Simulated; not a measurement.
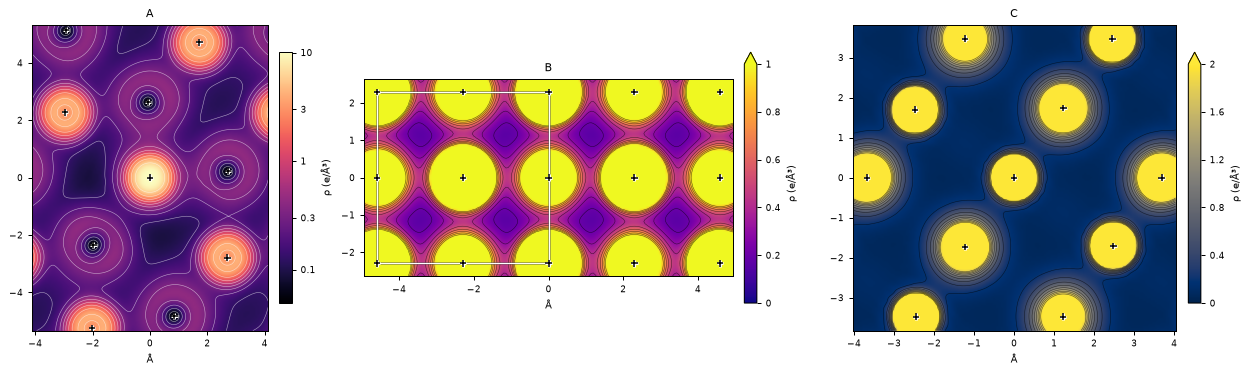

The valence pseudo-density of 3 systems, each on a plane through atoms (crosses mark nuclei in the plane).

Computed with DFT PBE, scalar-relativistic, plane waves, PAW.

System 1: ZrN, the (100) plane of the conventional cell. Space group Fm-3m; a cell that goes back to a database of computed crystals (as listed there, or changed since), not necessarily the ambient phase; computed without spin polarisation.

```
Zr N
1.0
     4.59460    0.00000    0.00000
     0.00000    4.59460    0.00000
     0.00000    0.00000    4.59460
Zr N
4 4
Direct
  0.50000 0.00000 0.00000
  0.00000 0.50000 0.00000
  0.00000 0.00000 0.50000
  0.50000 0.50000 0.50000
  0.00000 0.00000 0.00000
  0.50000 0.50000 0.00000
  0.50000 0.00000 0.50000
  0.00000 0.50000 0.50000
```

System 2: Mg₁₆NO₁₅ (cell charge +1, with a compensating background) (cell with a defect), the (010) plane of the calculation cell. 

```cif
data_structure
_symmetry_space_group_name_H-M 'P 1'
_symmetry_Int_Tables_number 1
_cell_length_a 7.3674
_cell_length_b 7.3674
_cell_length_c 7.3674
_cell_angle_alpha 109.471
_cell_angle_beta 109.471
_cell_angle_gamma 109.471
_cell_volume 307.84
loop_
_atom_site_label
_atom_site_type_symbol
_atom_site_fract_x
_atom_site_fract_y
_atom_site_fract_z
_atom_site_occupancy
Mg1 Mg 0.74475 0.74475 0.50000 1
Mg2 Mg 0.50000 0.00000 0.50000 1
Mg3 Mg 0.50000 0.75000 0.75000 1
Mg4 Mg 0.25525 0.25525 0.50000 1
Mg5 Mg 0.25525 0.00000 0.75525 1
Mg6 Mg 0.25000 0.75000 0.00000 1
Mg7 Mg 0.00000 0.50000 0.50000 1
Mg8 Mg 0.00000 0.25525 0.75525 1
Mg9 Mg 0.00000 0.00000 0.00000 1
Mg10 Mg 0.00000 0.74475 0.24475 1
Mg11 Mg 0.75000 0.50000 0.75000 1
Mg12 Mg 0.75000 0.25000 0.00000 1
Mg13 Mg 0.74475 0.00000 0.24475 1
Mg14 Mg 0.50000 0.50000 0.00000 1
Mg15 Mg 0.50000 0.25000 0.25000 1
Mg16 Mg 0.25000 0.50000 0.25000 1
N1 N 0.00000 0.00000 0.50000 1
O1 O 0.74970 0.25030 0.50000 1
O2 O 0.74970 0.00000 0.75030 1
O3 O 0.50000 0.50000 0.50000 1
O4 O 0.50060 0.25030 0.75030 1
O5 O 0.50000 0.00000 0.00000 1
O6 O 0.25030 0.74970 0.50000 1
O7 O 0.25030 0.50060 0.75030 1
O8 O 0.25030 0.25030 0.00060 1
O9 O 0.25030 0.00000 0.24970 1
O10 O 0.00000 0.74970 0.75030 1
O11 O 0.00000 0.50000 0.00000 1
O12 O 0.00000 0.25030 0.24970 1
O13 O 0.74970 0.74970 0.99940 1
O14 O 0.74970 0.49940 0.24970 1
O15 O 0.49940 0.74970 0.24970 1
```

System 3: Zr₇Si₈Ru (cell with a defect), the (11̄0) plane of the calculation cell. Computed without spin polarisation.

```
Ru Zr Si
1.0
    -1.88577   -4.98073    3.77009
    -1.88577   -4.98073   -3.77009
     5.65731   -4.98073    0.00000
Ru Zr Si
1 7 8
Cartesian
  -1.9416 -8.7971 -0.9425
  0.0096 -3.5144 -0.9425
  1.8733 -8.5401 2.8276
  1.9292 -8.4893 -0.9425
  -0.0091 -6.4357 0.9083
  -0.0091 -6.4357 -2.7933
  1.8946 -11.3493 0.9346
  3.7804 -6.3686 0.9504
  -1.8720 -5.7329 -0.9425
  -1.8531 -5.7605 2.8276
  -0.0445 -10.7666 -0.9425
  1.8906 -5.7320 -0.9425
  -0.0635 -9.1708 0.8888
  1.8222 -4.1900 0.9962
  3.8396 -9.1274 -2.8655
  3.8396 -9.1274 0.9805
```

### Which map belongs to which system?

Panel A is system 3, Zr₇Si₈Ru: the plane holds Ru, Zr and Si. Zr–Si (2.73 Å): ρ at the midpoint is about 0.28 e/Å³. Panel B is system 1, ZrN: the plane holds Zr and N. Zr–N (2.30 Å): ρ is about 0.45 e/Å³ halfway. Panel C is system 2, Mg₁₆NO₁₅: the plane holds Mg, N and O. Mg–O (2.08 Å): ρ at the midpoint is about 0.35 e/Å³.

Wall time of the runs: PBE cell relaxation (2 atoms), 14 s on one thread of Arm Neoverse V1; PBE relaxation (2 runs, 16 to 32 atoms), 29 s to 8 min each on 4 threads of Intel Xeon at 2.7 GHz. Launch command of the longest: `dft run input.yaml --threads 4 --pin off --max-ram 10240MiB --backend cpu --events-out ev --progress --plain --runs-dir out`. Each time covers all that its run computed. The hosts were shared, and the program was a development build.
